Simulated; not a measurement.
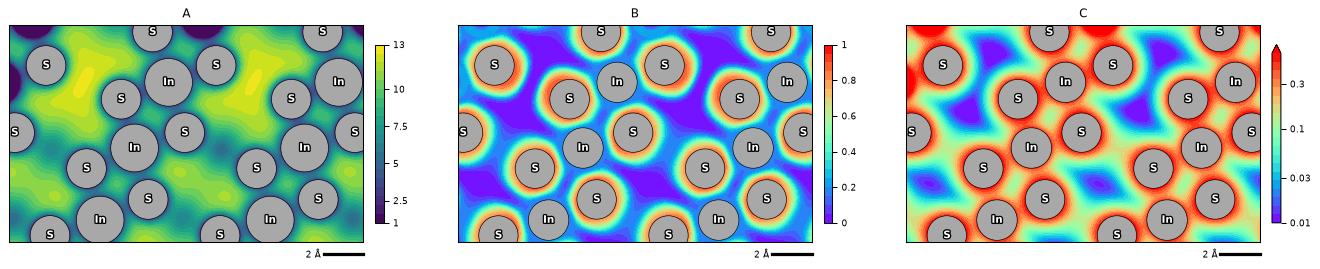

In2S3: 3 fields on the (001) plane of the calculation cell, with unlabelled colour scales. Grey discs cover the atomic cores.

Space group I4₁/amd.

Level of theory: DFT PBEsol, scalar-relativistic, plane waves, PAW.

The panels show electron localisation function, electrostatic potential energy of an electron and valence pseudo-density in some order. Assign them.

Panel A: electrostatic potential energy of an electron (low next to the atoms, rising into the space between them). Panel B: electron localisation function. Panel C: valence pseudo-density. From the grid: In–S (2.54 Å): ρ at the midpoint is about 0.44 e/Å³; the ELF peaks at about 0.85 in the valence shell of S, 0.8 Å from its nucleus, and is about 0.45 at the midpoint. In–S (2.64 Å): ρ at the midpoint is about 0.36 e/Å³; the ELF peaks at about 0.90 in the valence shell of S, 0.8 Å from its nucleus, and is about 0.40 at the midpoint.

The PBEsol cell relaxation behind this (40 atoms in its input) took 5.4 min of wall time on 8 threads of Intel Xeon 6975P-C (Granite Rapids), with a peak memory of 10 GiB. The host was shared with other jobs. The program was a development build.
